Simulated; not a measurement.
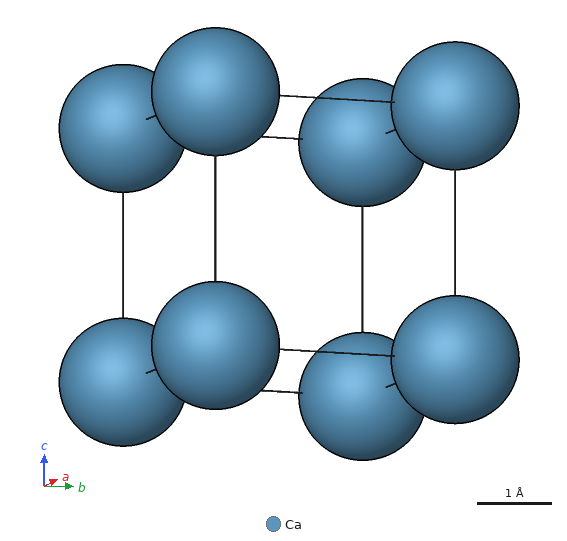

The figure gives a spheres-only picture of the atoms, viewed from a general direction. Lines trace the edges of the conventional unit cell.

Notes on the structure:

- The element is calcium.
- It is primitive cubic, space group Pm-3m (No. 221).
- The structure type is simple cubic (α-Po type).
- The cell holds one atom.
- Each Ca is bonded to six Ca in an octahedral arrangement at about 3.5 Å.

The structure was taken from a structure listed in the Materials Project. Earlier steps of the study may have refined or changed the cell and positions. It was the input of a calculation with the program.

Run time: the PBE single point behind this took 0.59 s of wall time on one thread (processor not recorded). The program was a development build.
